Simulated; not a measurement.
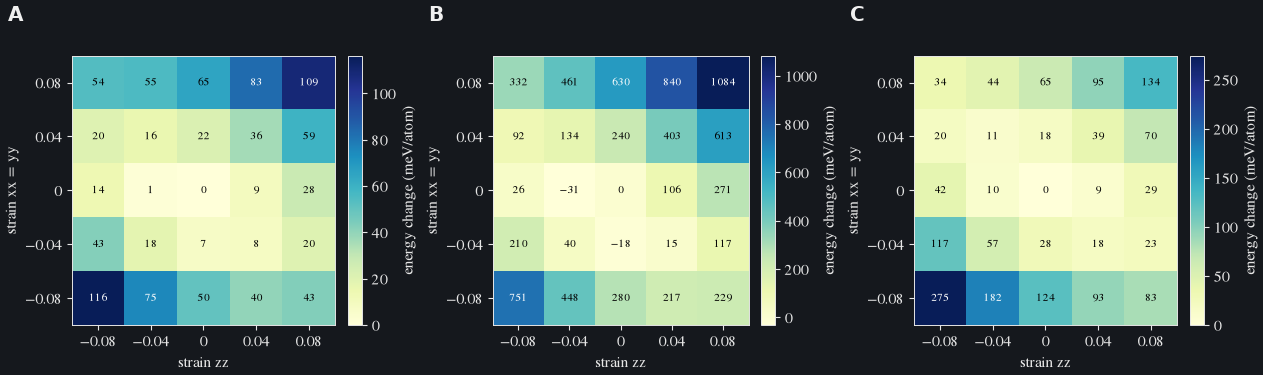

Each panel shows the map of the energy change over strain zz and strain xx = yy for one of these solids: Na₂Te, Fm-3m (No. 225), 32.6 Å³/atom; Re, Fm-3m (No. 225), 15.4 Å³/atom; Tl, P6_3/mmc (No. 194), 28.6 Å³/atom.

How it was computed, with an electronic-structure code: biaxial strain in the xy plane and strain along z of a crystal, fractional coordinates fixed, by plane-wave density functional theory with PAW datasets, free energies less that of the undisturbed cell, pressure positive in compression. Level: PBEsol, no spin polarisation.

### Match the panels to the solids.

A is Na₂Te (energy change from 0 meV/atom to 116 meV/atom); B is Re (energy change from −31 meV/atom to 1084 meV/atom); C is Tl (energy change from 0 meV/atom to 275 meV/atom).

For Na₂Te, limits of the calculation: reference crystal is not relaxed.

For Re, limits of the calculation: reference crystal is not relaxed.

For Tl, limits of the calculation: reference crystal is not relaxed.

Time and hardware: 75 of the runs behind this (PBEsol single point) needed 1.7 to 16 s of wall time each (median 7.3 s), on one thread of Arm Neoverse V1 or Intel Xeon Platinum 8375C (Ice Lake). The hosts were shared with other jobs. The program was a development build.
